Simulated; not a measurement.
# SnS2 (slab): what the fields show

Input

```
crystal:
  lattice:
    - [3.664784529, 0.0, 0.0]
    - [-1.8323922645, 3.1737965015, 0.0]
    - [0.0, 0.0, 23.4366472095]
  atoms:
    - { symbol: S, position: [0.3333333333, 0.6666666667, 0.1920069863] }
    - { symbol: Sn, position: [0.0, 0.0, 0.2553335274] }
    - { symbol: S, position: [0.6666666667, 0.3333333333, 0.3186600685] }
    - { symbol: S, position: [1.4444444444, -0.4444444444, 0.4782392082] }
    - { symbol: Sn, position: [1.1111111111, -1.1111111111, 0.5415657493] }
    - { symbol: S, position: [1.7777777778, -0.7777777778, 0.6048922904] }
basis:
  ecutwfc: 420
kpoints:
  mp_grid: { grid: [9, 9, 1] }
hamiltonian:
  xc: pbe
  dispersion: d3bj
scf:
  occupations: { method: gaussian, width: 0.05 }
output:
  forces: true
  eigenvalues: true
  write_density: true
  write_potential: true
  elf: true
  volumetric_format: npy
efield:
  axis: 3
  dipole_correction: true
  ramp_width: 0.04
```

Command:

```sh
dft run input.yaml --threads 1 --pin off --max-ram 3072MiB --backend cpu --events-out ev --progress --plain --runs-dir out
```

All numbers below come from DFT PBE+D3(BJ), scalar-relativistic, plane waves, PAW.

The density is the valence pseudo-density of a PAW calculation; it isn't the true density close to the nuclei.

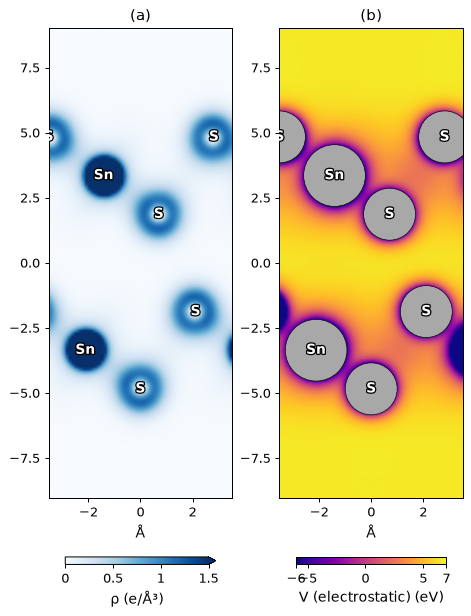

Figure 1. (a) valence charge density (pseudo); (b) electrostatic potential (local pseudopotential plus Hartree) felt by an electron on the (110) plane of the calculation cell, a cut from vacuum to vacuum. Grey discs cover the atomic cores in the potential map.

Question: What does the map show?

Answer:
- Atoms in the plane: S and Sn.
- Sn–S (2.58 Å): ρ at the midpoint is about 0.44 e/Å³.
- The density dies away to nearly zero in the vacuum.
- Outside the cores the potential energy rises away from the atoms and is highest in the vacuum; its zero is arbitrary.

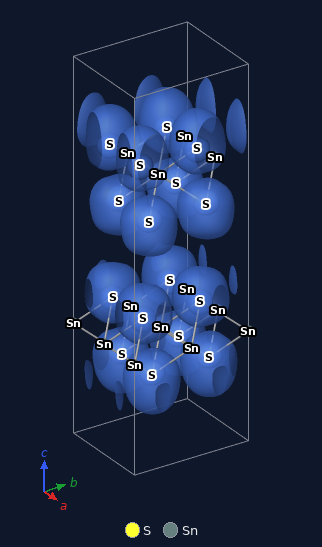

Figure 2. Isosurface of the electron localisation function at 0.7 (blue), seen slightly off an axis. Core shells and regions of very low density are left out. Sticks mark near contacts.

Question: Describe the localisation domains.

Answer: At this value the surface marks out four regions wrapped around S (the valence shell of each), counted in one cell of 6 atoms. Counts are for one cell; the picture repeats the cell along the surface. Along the contacts the grid gives the following. Sn–S (2.58 Å): the ELF peaks at about 0.85 in the valence shell of S, 0.8 Å from its nucleus, and is about 0.55 at the midpoint.

Question: Metal or insulator at this level of theory?

Answer: It is gapped, with a Kohn–Sham gap of 1.6 eV on the k-point mesh, an upper bound to the gap of this method.

Time and hardware: the PBE+D3(BJ) single point behind this (6 atoms in its input) took 25 s of wall time on one thread of Arm Neoverse V2, with a peak memory of 0.48 GiB. The host was shared, so the time is rough. The program was a development build.
